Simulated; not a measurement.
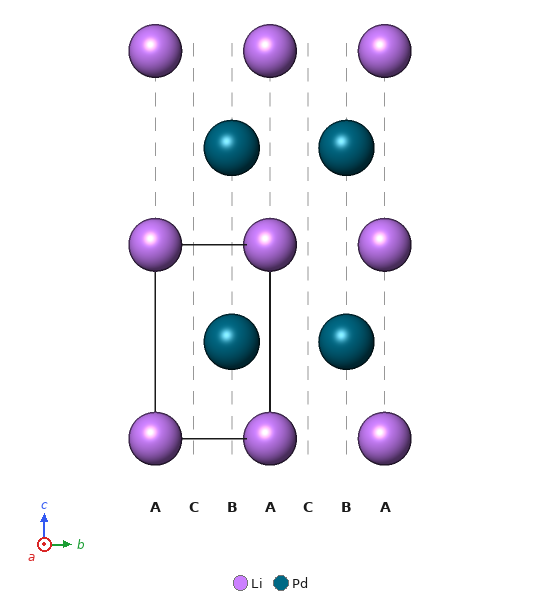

Projection along an edge of the hexagonal mesh, stacking direction c upwards. The dashed lines mark the three columns A (0, 0), B (1/3, 2/3) and C (2/3, 1/3). The sequence starts with the first layer at or above the cell's origin.

LiPd. Coordinates: the end point of a relaxation at fixed volume with DFT r2SCAN, scalar-relativistic, plane waves, PAW.

Q: Give the sequence of layers in one repeat, with element and column.

A: Li(A) – Pd(B) (two layers in 4.00 Å).

Q: Taking all atoms as equal spheres, what packing is it?

A: As equal spheres, AB: hexagonal close packing.

Heights of the layers:

```tsv
layer	atoms (column)	height (Å)	to next (Å)
1	Li(A)	0.00	2.00
2	Pd(B)	2.00	2.00
```

The r2SCAN fixed-volume relaxation behind this (2 atoms in its input) took 42 s of wall time on one thread of Intel Xeon Platinum 8488C (Sapphire Rapids). The host was shared, and the program was a development build.
